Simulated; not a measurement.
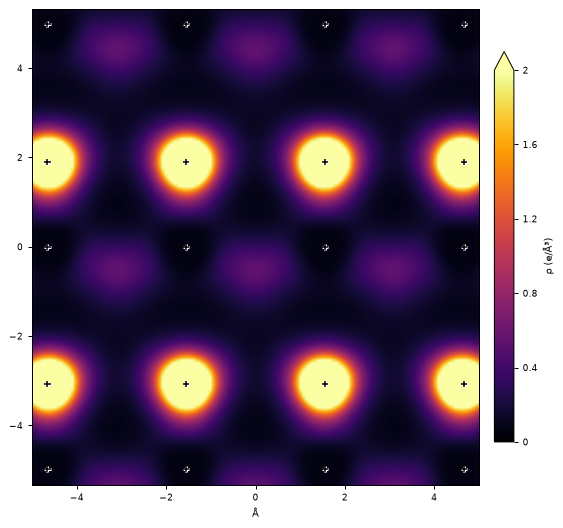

The valence pseudo-density on a plane through atoms (crosses mark nuclei in the plane).

These are results of DFT, PBE, plane waves, PAW, not measurements.

Candidates:
A. AlN, a = 3.11 Å, b = 3.11 Å, c = 4.98 Å, α = 90.00°, β = 90.00°, γ = 120.00°. Space group P6₃mc; started from the measured structure prototype, which need not be the ambient phase; computed pressure about 5 GPa in this cell.
B. Na$_{3}$P, a = 7.06 Å, b = 7.06 Å, c = 7.06 Å, α = 90.00°, β = 90.00°, γ = 90.00°. Space group Fm-3m; started from the cubic alkali pnictide (D0_3 / full Heusler) prototype, which need not be the ambient phase; changed on purpose from its base cell (hydrostatic strain +2.1%).

Question: Which system is this?

Answer: Candidate A: AlN on the (010) plane of the conventional cell, which holds Al and N. Al–N (1.90 Å): ρ is about 0.67 e/Å³ halfway.

Timing: of two timed runs behind this (inputs of 4 atoms), the shorter needed 0.98 s of wall time and the longer 1.3 s, on 2 to 4 threads of AMD EPYC 9R45 (Zen 5) or Arm Neoverse V1. The hosts were shared, and the program was a development build.
